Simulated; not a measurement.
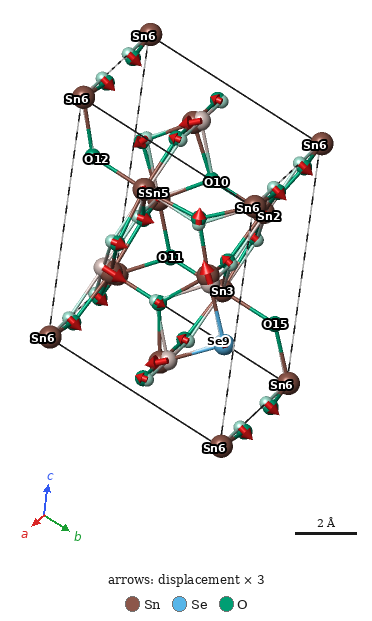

A relaxation of a defect cell of composition Sn₈SeO₁₅. The starting structure is drawn faded, the final one solid; red arrows show the displacements, magnified 3 times.

The picture is a ball-and-stick view of the cell of the calculation, seen slightly off an axis.

Level of theory: DFT PBEsol, scalar-relativistic, plane waves, PAW.

Input file:
```yaml
crystal:
  lattice:
    - [4.7684401099, 4.7684401099, 0.0]
    - [4.7684401099, -4.7684401099, 0.0]
    - [-4.7684401099, 0.0, -6.4247916853]
  atoms:
    - { symbol: Sn, position: [0.625, 0.125, 0.25] }
    - { symbol: Sn, position: [0.375, 0.875, 0.75] }
    - { symbol: Sn, position: [0.125, 0.625, 0.25] }
    - { symbol: Sn, position: [0.875, 0.375, 0.75] }
    - { symbol: Sn, position: [0.25, 0.25, 0.5] }
    - { symbol: Sn, position: [0.0, 0.0, 0.0] }
    - { symbol: Sn, position: [0.75, 0.75, 0.5] }
    - { symbol: Sn, position: [0.5, 0.5, 0.0] }
    - { symbol: Se, position: [0.625, 0.8187455549, 0.25] }
    - { symbol: O, position: [0.375, 0.5687455549, 0.75] }
    - { symbol: O, position: [0.125, 0.3187455549, 0.25] }
    - { symbol: O, position: [0.875, 0.0687455549, 0.75] }
    - { symbol: O, position: [0.625, 0.4312544451, 0.25] }
    - { symbol: O, position: [0.375, 0.1812544451, 0.75] }
    - { symbol: O, position: [0.125, 0.9312544451, 0.25] }
    - { symbol: O, position: [0.875, 0.6812544451, 0.75] }
    - { symbol: O, position: [0.5562544451, 0.25, 0.5] }
    - { symbol: O, position: [0.3062544451, 0.0, 0.0] }
    - { symbol: O, position: [0.0562544451, 0.75, 0.5] }
    - { symbol: O, position: [0.8062544451, 0.5, 0.0] }
    - { symbol: O, position: [0.9437455549, 0.25, 0.5] }
    - { symbol: O, position: [0.6937455549, 0.0, 0.0] }
    - { symbol: O, position: [0.4437455549, 0.75, 0.5] }
    - { symbol: O, position: [0.1937455549, 0.5, 0.0] }
  host:
    lattice:
      - [4.7684401099, 0.0, 0.0]
      - [0.0, 4.7684401099, 0.0]
      - [0.0, 0.0, 3.2123958426]
    atoms:
      - { symbol: Sn, position: [0.5, 0.5, 0.5] }
      - { symbol: Sn, position: [0.0, 0.0, 0.0] }
      - { symbol: O, position: [0.1937455549, 0.8062544451, 0.5] }
      - { symbol: O, position: [0.8062544451, 0.1937455549, 0.5] }
      - { symbol: O, position: [0.3062544451, 0.3062544451, 0.0] }
      - { symbol: O, position: [0.6937455549, 0.6937455549, 0.0] }
basis:
  ecutwfc: 420
  xc_grid: 2
kpoints:
  mp_grid: { grid: [3, 3, 3], shift: [0.0, 0.0, 0.0] }
hamiltonian:
  xc: pbesol
scf:
  occupations: { method: gaussian, width: 0.02 }
output:
  forces: true
  stress: false
  eigenvalues: true
  charged_corrections: { defect_position: [0.625, 0.81874555, 0.25] }
  write_density: true
  write_potential: true
  elf: true
  volumetric_format: npy
relax:
  adjacent_minimum: "off"
  f_tol: 0.03
  max_steps: 40
```

Command:
```bash
dft run input.yaml --threads 8 --pin off --max-ram 16384MiB --backend cpu --events-out ev --progress --plain --runs-dir out
```

**Atoms of which element are displaced furthest, and by how much?**

Tin: up to 0.31 Å, against 0.20 Å for oxygen.

**What did the optimiser do to the structure, and how much energy did it gain?**

Sn1 moves most: 0.31 Å along +b. Largest moves by element: Sn 0.31 Å, O 0.20 Å, Se 0.08 Å. The cell stays as it was. Near-neighbour distances that change, for instance: Sn7–Se9 2.070 → 2.402 Å, Sn1–Se9 2.065 → 2.292 Å, Sn1–O13 2.065 → 1.885 Å, Sn7–O16 2.070 → 1.983 Å. Bond angles that change, for instance: Sn7–O13–Sn8 101.7° → 122.9°, O12–Sn7–O13 180.0° → 162.8°, O13–Sn7–O16 101.7° → 114.6°. After 6 accepted moves (7 points after the start) the energy has fallen by 4.674 eV per cell of the calculation. The largest force component goes from 9.3 to 0.0068 eV/Å. 1 step only repeated the SCF at the same geometry. The run took 34 s on 8 threads of AMD EPYC 9B14 (Zen 4), with other jobs on the host, peak memory 1.7 GiB.

Limits of the set-up: the periodic images lie only 6.7 Å apart, so the values are limited by the cell's size.
